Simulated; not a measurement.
**AlN: a failed or faulty run and its cure**

System: AlN (P1, 8 atoms in the cell).
Method of the first run: DFT, PBE, plane waves, PAW.

The structure derives from a Materials Project entry. Text and figures count atoms from 1; the logs count them from 0 in places.

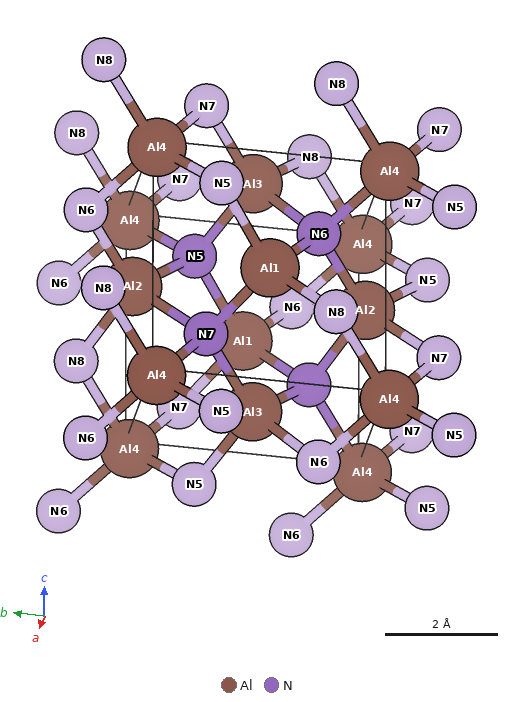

Figure 1. The structure (ball-and-stick view of the cell of the calculation, seen at an oblique angle; neighbours outside the cell are drawn fainter; atoms are numbered from 1 in the order of the input). An atom can appear more than once, as a periodic image. Near neighbours in the periodic cell (some may lie outside the picture): Al has 4 N at 1.77 to 2.02 Å; N has 4 Al at 1.77 to 2.02 Å.

Input file, the first run:
```yaml
crystal:
  lattice:
    - [4.3799184599, 0.0731285504, 0.0425190626]
    - [-0.0731285504, -4.2254890826, -0.1298197144]
    - [-0.0425190626, -0.1298197144, -4.2625382068]
  atoms:
    - { symbol: Al, position: [0.0041810869, 0.496646151, 0.4926734056] }
    - { symbol: Al, position: [0.4816193341, 0.0312286883, 0.5082443567] }
    - { symbol: Al, position: [0.4999870324, 0.5128181667, 0.0191399592] }
    - { symbol: Al, position: [0.0039072314, -0.0169059113, -0.0299365703] }
    - { symbol: "N", position: [0.7450115042, 0.7347710322, 0.7564598084] }
    - { symbol: "N", position: [0.2478629365, 0.259198986, 0.7452761753] }
    - { symbol: "N", position: [0.2611221184, 0.740987483, 0.2602972205] }
    - { symbol: "N", position: [0.756308756, 0.2412554041, 0.2478456446] }
basis:
  ecutwfc: 420
kpoints:
  mp_grid: { grid: [6, 6, 6] }
hamiltonian:
  xc: pbe
scf:
  occupations: { method: gaussian, width: 0.05 }
  max_iter: 100
output:
  forces: true
  eigenvalues: true
  stress: true
magnetization:
  spin_polarized: "yes please"
```

Launched with:
```bash
dft run input.yaml --threads 2 --pin off --max-ram 5120MiB --backend cpu --events-out ev --progress --plain --runs-dir out
```

Hardware: 2 threads of Arm Neoverse V1, 24 GiB of memory available, shared host.

Output (the first run):
```
Error: YAML parse error: error: line 29 column 19: invalid boolean (strict mode expects true/false)
  --> <input>:29:19
   |
27 |   stress: true
28 | magnetization:
29 |   spin_polarized: "yes please"
   |                   ^ invalid boolean (strict mode expects true/false)
```

Question: What went wrong, and how is the input to be mended?

Answer: A setting was made wrong on purpose: a value of the wrong type (`magnetization.spin_polarized`). The program refused the input: “YAML parse error: error: line 29 column 19: invalid boolean (strict mode expects true/false) --> <input>:29:19 | 27 | stress: true 28 | magnetization: 29 | spin_polarized: "yes please" | ^ invalid boolean (strict mode expects true/false)”

A run of the same system that converges differs from this input as follows (lines with − go, lines with + come):
```diff
-  max_iter: 100
-magnetization:
-  spin_polarized: "yes please"
```

Output, shortened to warnings, some set-up lines, iterations and results (the second run):
```
Basis set: ecut = 420 eV, 1541 PW (Γ), exchange–correlation on 60×60×60 points (8 copies of the dense FFT grid, shifted against one another)
Symmetry: 1 space group operations
k-points: 112 of 216 (time reversal used)
Initial density: superposition of atomic densities (neutral atoms: chi_scale 0, normalization atom), corrected by the library's trained network
[...]
SCF iter   1: F=—  HF=-3695.509680 eV  |F-HF|=—  |Δ(HF+E_count)|=         —  Δρ=1.33e-3  dr2=8.37e-4  ethr=1.77e-3  ⟨swp⟩=7.1  Hψ=15672  notcnv=0
SCF iter   2: F=—  HF=-3695.509919 eV  |F-HF|=—  |Δ(HF+E_count)|=   2.40e-4  Δρ=6.98e-4  dr2=2.28e-4  ethr=2.62e-6  ⟨swp⟩=2.0  Hψ=5243  notcnv=0  defer=2
SCF iter   3: F=—  HF=-3695.510087 eV  |F-HF|=—  |Δ(HF+E_count)|=   1.67e-4  Δρ=2.15e-4  dr2=3.66e-5  ethr=7.13e-7  ⟨swp⟩=2.5  Hψ=3773  notcnv=0
SCF iter   4: F=—  HF=-3695.510095 eV  |F-HF|=—  |Δ(HF+E_count)|=   7.75e-6  Δρ=5.34e-5  dr2=2.13e-6  ethr=1.15e-7  ⟨swp⟩=2.6  Hψ=3762  notcnv=0
SCF iter   5: F=—  HF=-3695.510094 eV  |F-HF|=—  |Δ(HF+E_count)|=   1.40e-7  Δρ=1.96e-5  dr2=3.34e-7  ethr=6.64e-9  ⟨swp⟩=2.5  Hψ=4112  notcnv=0
SCF iter   6: F=-3695.510094 eV  HF=-3695.510094 eV  |F-HF|=6.51e-10  |Δ(HF+E_count)|=   4.71e-8  Δρ=3.85e-6  dr2=1.00e-8  ethr=3.13e-10  ⟨swp⟩=7.7  Hψ=10338  notcnv=0
SCF 1 converged in 6 iterations: F = -3695.510094 eV  dr2 = 1.00e-8
SCF converged after 6 iterations
Free energy (F): -3695.510094 eV
Harris-Foulkes:  -3695.510094 eV  (|F-HF|=6.51e-10)
Internal energy: -3695.510094 eV  (E = F + TS)
E sigma→0 (E₀):  -3695.510094 eV
Fermi energy:    9.272364 eV
--- Per-component energies (eV) ---
  E_band       = 78.011892
  E_kinetic    = 648.810731
  E_local      = -873.284359  (includes V_loc(G=0)·N_el)
  E_nonlocal   = 225.055850
  E_hartree    = 304.094807
  E_xc         = -410.387260
  E_vxc        = -435.730219  (∫ρ·V_xc dr)
  E_paw        = -2382.609211  (= ΣΔE_a)
  E_vpaw       = -95.030999  (= ΣTr[D̂ρ^β])
  E_aug_tail   = 0.000390  (compensation charges beyond the density's cutoff)
  E_ewald      = -1207.191043
  E_smearing   = -0.000000  (= −TS)
  E_closure    = -0.000000  (closes the sum)
  Σ components = -3695.510094   (vs F -3695.510094, Δ=0.00e0)
--- Forces (eV/Å), atoms counted from 1 ---
  atom   1  Al    -2.02836912    -0.37118614    -0.45601820
  atom   2  Al     1.63705061     2.36538009     0.46304913
  atom   3  Al    -0.16165872     1.38867583     0.41688836
  atom   4  Al    -0.55649396    -0.63224277    -2.66751144
  atom   5  N      0.38275002    -0.98860369     1.99578397
  atom   6  N      0.66503788    -0.03656298    -1.18795546
  atom   7  N     -0.31336247    -1.82592166     0.96956977
  atom   8  N      0.37503441     0.10045342     0.46618908
  max |Σ_I F_I| component: 1.14e-5 eV/Å
--- Stress (GPa, compression-positive) ---
       18.468235     -10.019509       0.955551
      -10.019469      21.806519     -14.502751
        0.955513     -14.502797      21.425905
  P = ⅓ Tr σ = 20.5669 GPa (205.669 kbar)
```

The two runs side by side:

```tsv
quantity	the first run	the second run
outcome	refused	converged
free energy per atom (eV)	–	−461.9388
gap on the mesh (eV)	–	2.54
pressure (GPa)	–	20.57
volume per atom (Å³)	–	9.85
largest force (eV/Å)	–	2.914
SCF iterations	–	6
irreducible k-points	–	112
plane waves at Γ	–	1541
```

Notes on the second run: The cell is under a pressure of 21 GPa at this level, so it is not at its equilibrium volume.
